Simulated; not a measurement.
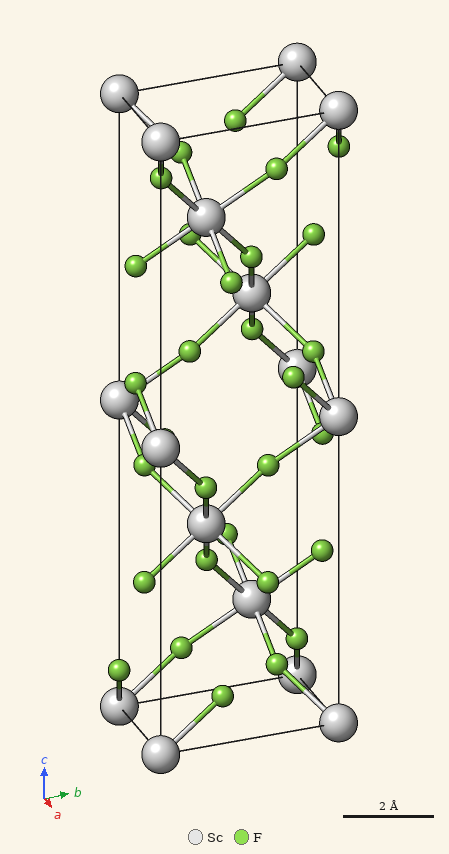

We look at a ball-and-stick model of the crystal slightly off an axis. Lines trace the edges of the conventional unit cell.

The composition is ScF$_{3}$.

**What is the coordination of Sc?**

Each Sc has six F in an octahedral arrangement at about 2.0 Å.

**Give the coordination environment of F.**

Each F has two Sc in a bent arrangement at about 2.0 Å.

**Does the bonding give isolated units, chains, sheets or a framework?**

The bonds build a three-dimensional framework.

The model is an entry, possibly a prediction, of the Crystallography Open Database, scaled to 96.4 % of the listed volume; its atoms and cell weren't optimised. It was run through an electronic-structure code as a DFT input.

At this level of theory the cell isn't at rest (compressed, at 11 GPa), so its distances can differ from those at equilibrium, the more so the softer the solid.

Time and hardware: the run behind this (8 atoms in its input) took 48 s of wall time on 2 threads (processor not recorded). The program was a development build.
